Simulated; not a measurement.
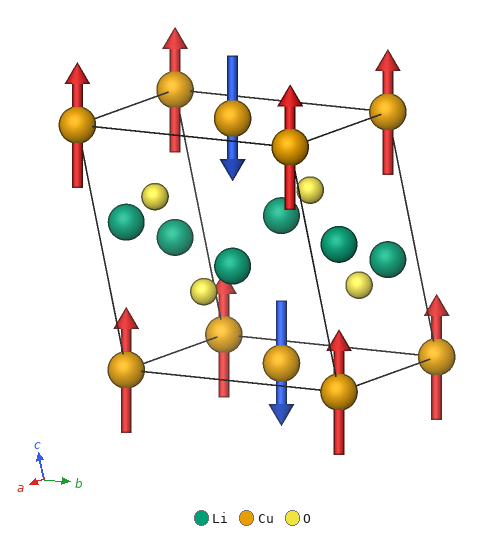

Spheres-only drawing of the structure, looking slightly off an axis. The wireframe shows the cell (the run's own, in a reduced setting). Arrows are the site magnetic moments above 0.25 μB (those induced on non-metal atoms are left out); longer means larger, and red and blue are up and down (without spin-orbit coupling the axis itself is arbitrary).

This is a metastable state, 1 meV/atom above the lowest found for Li₂CuO₂. Computational set-up: unnamed code, DFT, PAW plane waves, PBE, a basis cut at 420 eV, k-points about 0.35 Å⁻¹ apart, Fermi-Dirac smearing of 0.1 eV, collinear spins.

> What do the arrows say about the order?

Antiferromagnetic (within this cell). Site moments: 1 Cu +0.6 μB and 1 Cu −0.6 μB. The net spin moment of the whole cell is 0.0 μB.

Where the cell comes from: a structure as deposited in the Crystallography Open Database, scaled to 98.0 % of the listed volume. No relaxation was applied. The program was used for an electronic-structure calculation on it.

At this level of theory the cell isn't at rest (compressed, at 8 GPa), so its distances can differ from those at equilibrium, the more so the softer the solid, and its magnetic state may change on relaxation.

Run time: the run behind this (10 atoms in its input) took 1.8 min of wall time on 2 threads (processor not recorded). The program was a development build.
